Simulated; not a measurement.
## Single-point calculation of Al₉As₈ (part 1 of 2)

- system: Al₉As₈ (slab, 17 atoms in the cell)
- method: DFT PBEsol, scalar-relativistic, plane waves, PAW, no spin polarisation

The structure derives from an entry of the Crystallography Open Database. It belongs to a series of runs on one base structure; here: (2 1 0) slab cut from the bulk. Figures and captions count atoms from 1; the log counts them from 0 in places.

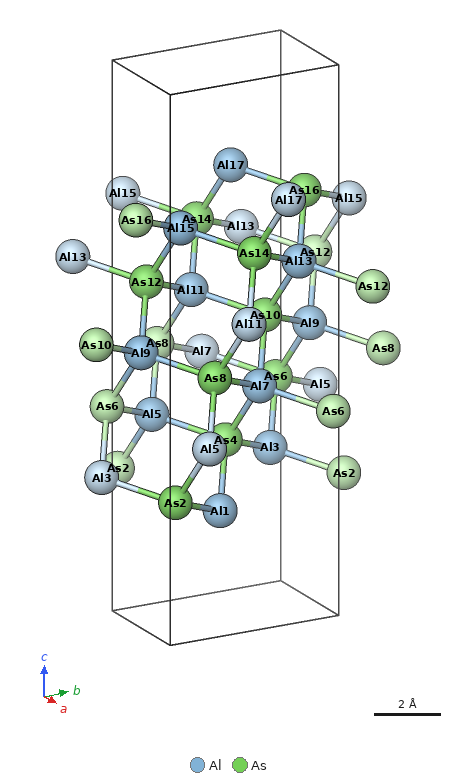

Figure 1. The structure as given in the input (ball-and-stick view of the cell of the calculation, with the vacuum cut short, seen slightly off an axis; neighbours outside the cell are drawn fainter; atoms are numbered from 1 in the order of the input). An atom can appear more than once, as a periodic image. Near neighbours in the periodic cell (some may lie outside the picture): Al has 2 As at 2.46 Å; As has 3 Al at 2.46 Å; Al has 3 As at 2.46 Å; As has 4 Al at 2.46 Å; Al has 4 As at 2.46 Å.

**Input**
```yaml
crystal:
  lattice:
    - [5.6745964837, 0.0, 0.0]
    - [-2.8372982419, 6.3443917412, 0.0]
    - [0.0, 0.0, 25.151026786]
  atoms:
    - { symbol: Al, position: [0.7, 0.4, 0.2981985612] }
    - { symbol: As, position: [0.8, 0.1, 0.323423741] }
    - { symbol: Al, position: [0.4, 0.8, 0.3486489209] }
    - { symbol: As, position: [0.5, 0.5, 0.3738741007] }
    - { symbol: Al, position: [0.1, 0.2, 0.3990992806] }
    - { symbol: As, position: [0.2, 0.9, 0.4243244604] }
    - { symbol: Al, position: [0.8, 0.6, 0.4495496403] }
    - { symbol: As, position: [0.9, 0.3, 0.4747748201] }
    - { symbol: Al, position: [0.5, 0.0, 0.5] }
    - { symbol: As, position: [0.6, 0.7, 0.5252251799] }
    - { symbol: Al, position: [0.2, 0.4, 0.5504503597] }
    - { symbol: As, position: [0.3, 0.1, 0.5756755396] }
    - { symbol: Al, position: [0.9, 0.8, 0.6009007194] }
    - { symbol: As, position: [0.0, 0.5, 0.6261258993] }
    - { symbol: Al, position: [0.6, 0.2, 0.6513510791] }
    - { symbol: As, position: [0.7, 0.9, 0.676576259] }
    - { symbol: Al, position: [0.3, 0.6, 0.7018014388] }
basis:
  ecutwfc: 420
kpoints:
  mp_grid: { grid: [5, 4, 1] }
hamiltonian:
  xc: pbesol
scf:
  occupations: { method: gaussian, width: 0.05 }
output:
  forces: true
  stress: true
  eigenvalues: true
  write_density: true
  write_potential: true
  elf: true
  volumetric_format: npy
efield:
  axis: 3
  dipole_correction: true
  ramp_width: 0.04
```

Launched with:
```bash
dft run input.yaml --threads 2 --pin off --max-ram 5120MiB --backend cpu --events-out ev --progress --plain --runs-dir out
```

**The program's output**
```
Engine: dft, aarch64-unknown-linux-gnu
Pseudopotentials: kind: paw
Pseudopotential: Al, paw, valence charge 3, recommended cutoff 420 eV (normal), Al.paw
Pseudopotential: As, paw, valence charge 15, recommended cutoff 420 eV (normal), As.paw
Functional definition: PBEsol
  exchange = pbesol_x
  correlation = pbesol_c
Crystal: 17 atoms, lattice volume = 905.484 Å³
Basis set: ecut = 420 eV, 17757 PW (Γ), exchange–correlation on 80×96×360 points (8 copies of the dense FFT grid, shifted against one another)
Bands: 91, of which v1, the nominal top of the filled ones, is band 74 counted from 1 (73 counted from 0)
Symmetry: 1 space group operations
k-points: 11 of 20 (time reversal used)
Non-local potential: Al, projectors of the file, l = 0: 2, l = 1: 2, l = 2: 1
Non-local potential: As, projectors of the file, l = 0: 2, l = 1: 2, l = 2: 3, l = 3: 1
PAW form: soft (Blöchl's): semilocal exchange-correlation on the pseudo side does not see the compensation charge
PAW frozen core: Al, regenerated for the run's functional, and the local potential with it (the file was generated under x = pbe(κ = 0.804, μ = 0.2195149727645171), c = pbe(β = 0.06672455060314922))
PAW frozen core: As, regenerated for the run's functional, and the local potential with it (the file was generated under x = pbe(κ = 0.804, μ = 0.2195149727645171), c = pbe(β = 0.06672455060314922))
PAW one-centre angular grid: Al, 110 points (default); XC on 64 Gauss nodes
PAW one-centre angular grid: As, 590 points (default); XC on 64 Gauss nodes
Initial density: superposition of atomic densities (neutral atoms: chi_scale 0, normalization atom), corrected by the library's trained network
Initial wavefunctions: pseudopotential atomic-orbital guess
Functional: x = pbesol(κ = 0.804, μ = 0.12345679012345678), c = pbesol(β = 0.046)
SCF iter   1: F=—  HF=-43224.353891 eV  |F-HF|=—  |Δ(HF+E_count)|=         —  Δρ=2.66e-3  dr2=1.86e-1  ethr=1.77e-3  p=0.000 e·Å  D=3.54e-14 V/Å  ΔV_dip=-0.00 eV  dr2_dipole=4.96e-4  V_vac-E_F(+/−)=4.62/4.62 eV  ⟨swp⟩=7.4  Hψ=4194  notcnv=0  defer=16
efield: sawtooth ramp at fractional position 0.9800 (placed from the atoms, in the widest stretch of the axis that holds none; the zero of the levels goes with the place), width 0.0400; the density the first Hamiltonian is built on has a dipole p = 0.000 e·Å; the dipole correction subtracts the counter field D = 3.54e-14 V/Å, which shifts the + side's vacuum level by -0.00 eV against the − side's; the planar-averaged density in the ramp window peaks in size at 1.1e-5 e/Å³
preconditioner: auto → LDOS  [insulator: Δε(μ)=0.055 eV  Ē_g=7.589 eV  σ=0.050 eV  W_gap=0.54  n_scr=132 (ndim 8)  ℏωp=10.1 eV  f_vac=0.496  D(μ)=7.40/eV (n_scr^D=22)  ε∞_Penn≈2.8  β→1.0]
SCF iter   2: F=—  HF=-43224.328624 eV  |F-HF|=—  |Δ(HF+E_count)|=   2.53e-2  Δρ=1.50e-3  dr2=5.31e-2  ethr=1.27e-4  p=0.001 e·Å  D=2.41e-4 V/Å  ΔV_dip=-0.01 eV  dr2_dipole=1.29e-4  V_vac-E_F(+/−)=4.56/4.56 eV  ⟨swp⟩=3.0  Hψ=1523  notcnv=0  defer=137
SCF iter   3: F=—  HF=-43224.323593 eV  |F-HF|=—  |Δ(HF+E_count)|=   5.03e-3  Δρ=4.68e-4  dr2=9.65e-3  ethr=3.61e-5  p=-0.000 e·Å  D=-8.21e-5 V/Å  ΔV_dip=0.00 eV  dr2_dipole=1.53e-5  V_vac-E_F(+/−)=4.58/4.58 eV  ⟨swp⟩=2.8  Hψ=1565  notcnv=0  defer=137
SCF iter   4: F=—  HF=-43224.322865 eV  |F-HF|=—  |Δ(HF+E_count)|=   7.28e-4  Δρ=2.11e-4  dr2=1.93e-3  ethr=6.56e-6  p=-0.000 e·Å  D=-1.34e-5 V/Å  ΔV_dip=0.00 eV  dr2_dipole=1.08e-4  V_vac-E_F(+/−)=4.57/4.56 eV  ⟨swp⟩=2.8  Hψ=1487  notcnv=0  defer=137
SCF iter   5: F=—  HF=-43224.322704 eV  |F-HF|=—  |Δ(HF+E_count)|=   1.61e-4  Δρ=1.03e-4  dr2=4.78e-4  ethr=1.32e-6  p=-0.001 e·Å  D=-1.04e-4 V/Å  ΔV_dip=0.00 eV  dr2_dipole=9.72e-6  V_vac-E_F(+/−)=4.56/4.56 eV  ⟨swp⟩=2.0  Hψ=1139  notcnv=0  defer=137
SCF iter   6: F=—  HF=-43224.322630 eV  |F-HF|=—  |Δ(HF+E_count)|=   7.35e-5  Δρ=5.20e-5  dr2=1.14e-4  ethr=3.25e-7  p=-0.001 e·Å  D=-1.45e-4 V/Å  ΔV_dip=0.00 eV  dr2_dipole=3.15e-6  V_vac-E_F(+/−)=4.56/4.55 eV  ⟨swp⟩=2.0  Hψ=1151  notcnv=0  defer=137
SCF iter   7: F=—  HF=-43224.322617 eV  |F-HF|=—  |Δ(HF+E_count)|=   1.32e-5  Δρ=2.63e-5  dr2=2.69e-5  ethr=7.73e-8  p=-0.001 e·Å  D=-1.64e-4 V/Å  ΔV_dip=0.00 eV  dr2_dipole=2.74e-6  V_vac-E_F(+/−)=4.56/4.55 eV  ⟨swp⟩=2.0  Hψ=1154  notcnv=0  defer=137
SCF iter   8: F=—  HF=-43224.322596 eV  |F-HF|=—  |Δ(HF+E_count)|=   2.12e-5  Δρ=1.13e-5  dr2=3.57e-6  ethr=1.83e-8  p=-0.001 e·Å  D=-1.77e-4 V/Å  ΔV_dip=0.00 eV  dr2_dipole=7.55e-7  V_vac-E_F(+/−)=4.56/4.55 eV  ⟨swp⟩=2.0  Hψ=1254  notcnv=0  defer=137
SCF iter   9: F=—  HF=-43224.322597 eV  |F-HF|=—  |Δ(HF+E_count)|=   6.89e-7  Δρ=4.29e-6  dr2=4.79e-7  ethr=2.43e-9  p=-0.001 e·Å  D=-1.81e-4 V/Å  ΔV_dip=0.00 eV  dr2_dipole=8.25e-8  V_vac-E_F(+/−)=4.56/4.55 eV  ⟨swp⟩=2.0  Hψ=1217  notcnv=0  defer=137
SCF iter  10: F=—  HF=-43224.322597 eV  |F-HF|=—  |Δ(HF+E_count)|=   1.69e-7  Δρ=1.84e-6  dr2=1.16e-7  ethr=6.80e-11  p=-0.001 e·Å  D=-1.79e-4 V/Å  ΔV_dip=0.00 eV  dr2_dipole=3.29e-8  V_vac-E_F(+/−)=4.56/4.55 eV  ⟨swp⟩=22.9  Hψ=8841  notcnv=0
SCF iter  11: F=-43224.322597 eV  HF=-43224.322597 eV  |F-HF|=1.83e-8  |Δ(HF+E_count)|=   1.52e-8  Δρ=8.40e-7  dr2=2.46e-8  ethr=6.80e-11  p=-0.001 e·Å  D=-1.79e-4 V/Å  ΔV_dip=0.00 eV  dr2_dipole=9.24e-9  V_vac-E_F(+/−)=4.56/4.55 eV  ⟨swp⟩=9.8  Hψ=6100  notcnv=0
SCF 1 converged in 11 iterations: F = -43224.322597 eV  dr2 = 2.46e-8
  greatest PAW one-centre occupation: 0.999 electrons in one spin orbital (limit 2), on the As atom at site 15 (counted from 0), in its partial waves of l = 2
```

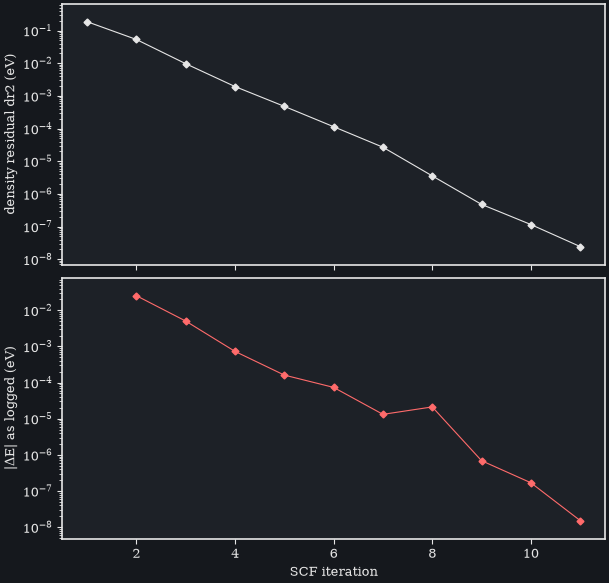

Figure 2. Convergence of the self-consistent field: density residual dr2 and size of the energy change against the SCF iteration. The residual falls at every step.

```
WARN: The output density's exchange-correlation potential varies sharply where the density is thin. Do not read a vacuum level from v_tot or v_xc, or from such a field of the output density. On a cell that repeats whose density bears no net charge and no dipole along the vacuum's axis use v_es (v_loc + v_h of the components); under efield.dipole_correction with no amplitude use v_es + v_field, which holds any external_charges[].barrier, or the levels of the report's work_function block, which leave it out; under a non-zero efield.amplitude the vacuum is tilted and has no level; on a cell that repeats and bears such a dipole with no correction it is tilted too, and efield.dipole_correction with no amplitude gives each side of its ramp a level where efield: is served; in a cell that repeats whose density bears a net charge (total_charge, or a fill off its count) it is curved and has none; of a slab under crystal.periodic whose density bears no net charge use v_es, which has a level on each side, short of where the two are joined; of another it falls or rises all the way out and has none; of a slab beside external_charges read slab_vacuum_level instead, which it has where they leave it neutral. The grid or the basis barely resolves most such structure, and the values can differ between equally converged runs; as a rule a tighter scf.convergence.dr2_threshold does not remove it. Where the density itself ripples (under the LDA too) a higher basis.ecutwfc lessens it. The files hold the spikes' plane waves up to the density's cutoff. Files: v_tot_of_output_density and the like, and their columns of v_z.tsv (output.write_potential); v_xc_of_output_density and the like, and their columns of v_comp_z.tsv (output.write_potential_components). Measured: with its Gaussian average of σ = 0.25 Å subtracted twice, the exchange-correlation potential is over 0.1 eV at 30 of the grid points where the equally averaged density (valence and model cores) is under 1e-3 e/Å³, and 0.119 eV at the most among them, at an averaged density of 8.4e-4 e/Å³. The input density's (outcome.potential() and, of a run that writes arrays, v_tot and v_xc) is over 0.1 eV, so measured, at 25 points of its own thin density, 0.119 eV at the most. See output.write_potential in the manual, Limitations
SCF converged after 11 iterations
Free energy (F): -43224.322597 eV
Harris-Foulkes:  -43224.322597 eV  (|F-HF|=1.83e-8)
Internal energy: -43224.313051 eV  (E = F + TS)
E sigma→0 (E₀):  -43224.317824 eV
Entropy (-TS):   -0.009546 eV (-0.562 meV/atom)
Fermi energy:    0.313885 eV
Dipole field:    D = -0.000240 V/Å  (p = -0.001200 e·Å, saw-weighted, corrected)
Work function:   Φ+ = 4.5588 eV   Φ− = 4.5528 eV
Levels:          The Fermi level and band energies are counted from a zero that moves with the ramp; work functions are not
--- Per-component energies (eV) ---
  E_band       = -3091.894963
  E_kinetic    = 1019.604157
  E_local      = -95827.620362  (includes V_loc(G=0)·N_el)
  E_nonlocal   = -5250.174085
  E_hartree    = 48017.508057
  E_xc         = -972.509905
  E_vxc        = -881.411653  (∫ρ·V_xc dr)
  E_paw        = -18438.223344  (= ΣΔE_a)
  E_vpaw       = 1812.682384  (= ΣTr[D̂ρ^β])
  E_aug_tail   = 0.000039  (compensation charges beyond the density's cutoff)
  E_efield     = 0.000000  (sawtooth field / dipole correction)
  E_vefield    = 0.000000  (∫n·V_field dr)
  E_ewald      = 28219.198711
  E_core_change = 7.903681  (= ΣΔE_core)
  E_smearing   = -0.009546  (= −TS)
  E_closure    = -0.000000  (closes the sum)
  Σ components = -43224.322597   (vs F -43224.322597, Δ=0.00e0)
```

The PBEsol single point behind this (17 atoms in its input) took 98 s of wall time on 2 threads of Arm Neoverse V1, with a peak memory of 1.6 GiB. The host was shared, so the time is rough. The program was a development build.
